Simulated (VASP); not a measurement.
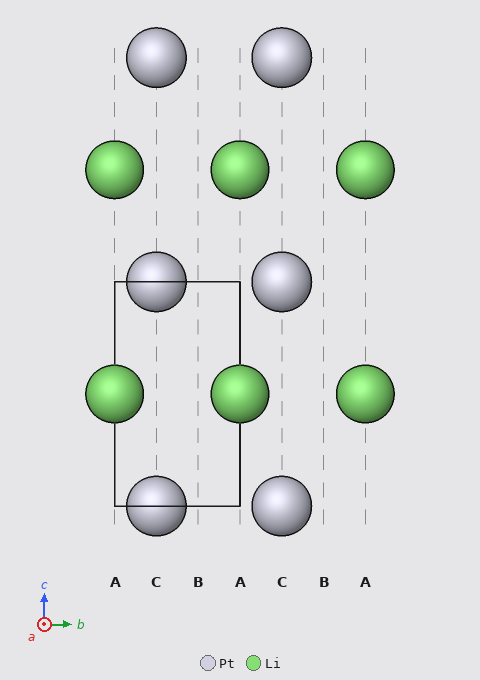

Projection along an edge of the hexagonal mesh, stacking direction c upwards. The dashed lines mark the three columns A (0, 0), B (1/3, 2/3) and C (2/3, 1/3). The sequence starts with the first layer at or above the cell's origin.

LiPt (space group P-6m2, No. 187): an entry of the Crystallography Open Database, as set up for an electronic-structure calculation.

### List the layers of one repeat.

Pt(C) – Li(A) (two layers in 4.23 Å).

### Taking all atoms as equal spheres, what packing is it?

As equal spheres, CA: hexagonal close packing.

The PBE single point behind this (2 atoms in its input) took 13 s of wall time on one MPI rank of AMD EPYC 9R45 (Zen 5). Command: `mpirun -np 1 vasp_std > vasp.out`. The host was shared with other jobs.
